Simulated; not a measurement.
System: SiO2.

```
Si O
1.0
     9.01628    0.00000    0.00000
     0.00000   10.25462    0.00000
     0.00000    0.00000    8.99270
Si O
16 32
Direct
  0.17309 0.86621 0.90952
  0.67309 0.36621 0.90952
  0.32691 0.86621 0.59048
  0.82691 0.36621 0.59048
  0.17309 0.13379 0.09048
  0.67309 0.63379 0.09048
  0.32691 0.13379 0.40952
  0.82691 0.63379 0.40952
  0.32691 0.36621 0.90952
  0.82691 0.86621 0.90952
  0.32691 0.63379 0.09048
  0.82691 0.13379 0.09048
  0.17309 0.36621 0.59048
  0.67309 0.86621 0.59048
  0.17309 0.63379 0.40952
  0.67309 0.13379 0.40952
  0.30782 0.50000 0.00000
  0.80782 0.00000 0.00000
  0.25000 0.61790 0.25000
  0.75000 0.11790 0.25000
  0.19218 0.50000 0.50000
  0.69218 0.00000 0.50000
  0.00000 0.66686 0.38701
  0.50000 0.16686 0.38701
  0.25000 0.11790 0.25000
  0.75000 0.61790 0.25000
  0.25000 0.38210 0.75000
  0.75000 0.88210 0.75000
  0.19218 0.00000 0.00000
  0.69218 0.50000 0.00000
  0.25000 0.88210 0.75000
  0.75000 0.38210 0.75000
  0.25000 0.25000 0.00000
  0.75000 0.75000 0.00000
  0.00000 0.83314 0.88701
  0.50000 0.33314 0.88701
  0.00000 0.33314 0.61299
  0.50000 0.83314 0.61299
  0.00000 0.16686 0.11299
  0.50000 0.66686 0.11299
  0.30782 0.00000 0.50000
  0.80782 0.50000 0.50000
  0.25000 0.75000 0.00000
  0.75000 0.25000 0.00000
  0.25000 0.25000 0.50000
  0.75000 0.75000 0.50000
  0.25000 0.75000 0.50000
  0.75000 0.25000 0.50000
```

Space group Cmce; a cell that goes back to a database of computed crystals (as listed there, or changed since), not necessarily the ambient phase.

Method: DFT, r2SCAN, plane-wave PAW, default files, scalar-relativistic, frozen cores.

Question: What will maps of the valence pseudo-density and electron localisation function show?

Answer: Si–O (1.60 Å): the density is about 1.3 e/Å³ at the midpoint; the ELF peaks at about 0.85 between the atoms; a shared but strongly polarised pair.

Question: Does the calculation make it a metal, or give it a gap?

Answer: It is gapped, with a Kohn–Sham gap of 6.1 eV on the k-point mesh (the band edges may lie off the mesh, which would make the gap smaller).

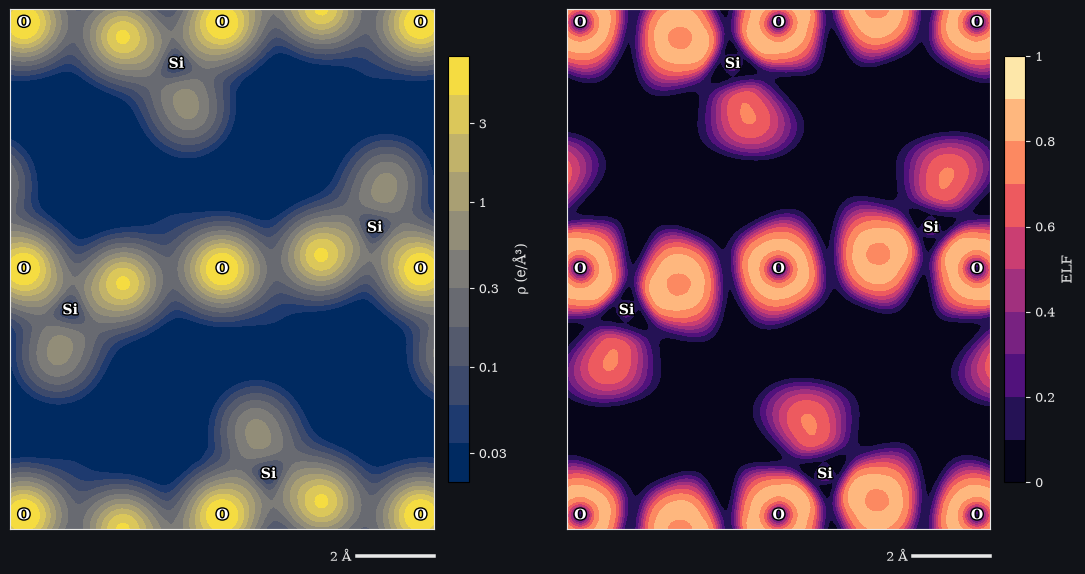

Computed valence pseudo-density and electron localisation function on the (101̄) plane of the conventional cell, in this order. Atoms just off the plane (O, 0.4 Å away) can leave unmarked features too.

Timing: the run behind this (24 atoms in its input) took 46 s (wall time) on one thread of Intel Xeon Platinum 8488C (Sapphire Rapids), with a peak memory of 1.5 GiB. The command was `dft run input.yaml --threads 1 --pin off --max-ram 3072MiB --backend cpu --events-out ev --progress --plain --runs-dir out`. The host was shared with other jobs. The program was a development build.
